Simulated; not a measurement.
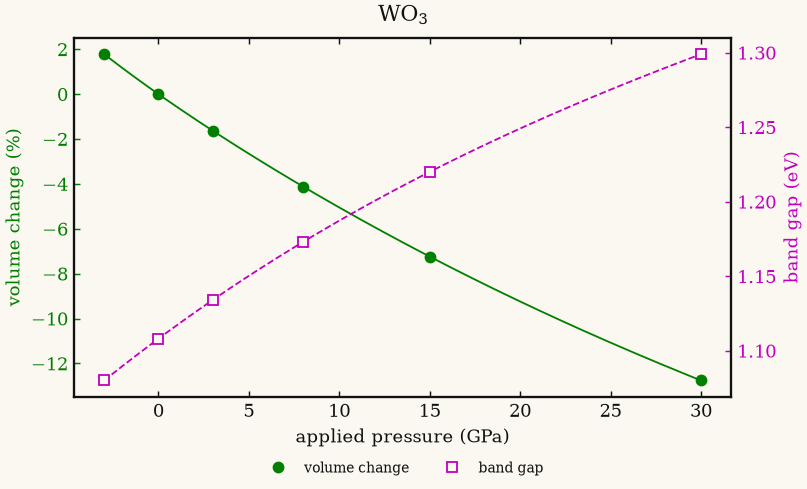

How it was computed, with an electronic-structure code: volume, enthalpy and cell of a crystal along a series of hydrostatic pressures at zero temperature, keeping its symmetry; changes are against the given cell; the k mesh follows the cell and the gap; plane waves with PAW datasets, Γ-centred k mesh. Level: PBE, no spin polarisation. Hubbard U_eff: W d 6.2 eV.

wave cutoff 420 eV; occupations Gaussian; k mesh at zero pressure 6×6×8; smearing width at zero pressure 0.02 eV.

Cell as given: a = 7.444 Å, b = 7.443 Å, c = 3.827 Å, α = 90.00°, β = 90.00°, γ = 120.00°; 12 atoms.

**Figure.** Volume change and band gap against applied pressure for WO₃, space group P6/mmm (No. 191).

The volume change falls from 1.78 % at applied pressure −3 GPa to −12.76 % at 30 GPa. The band gap stays open and runs from 1.080 eV at applied pressure −3 GPa to 1.299 eV at 30 GPa.

Keep in mind: xc potential rough in thin density.

Run times: 6 timed runs behind this (inputs of 12 atoms) needed 75 s to 3 min of wall time each (median 2.3 min), on 2 threads of Intel Xeon Platinum 8375C (Ice Lake) or Intel Xeon at 2.5 GHz (Skylake/Cascade Lake). The hosts were shared, so the times are rough. The program was a development build.
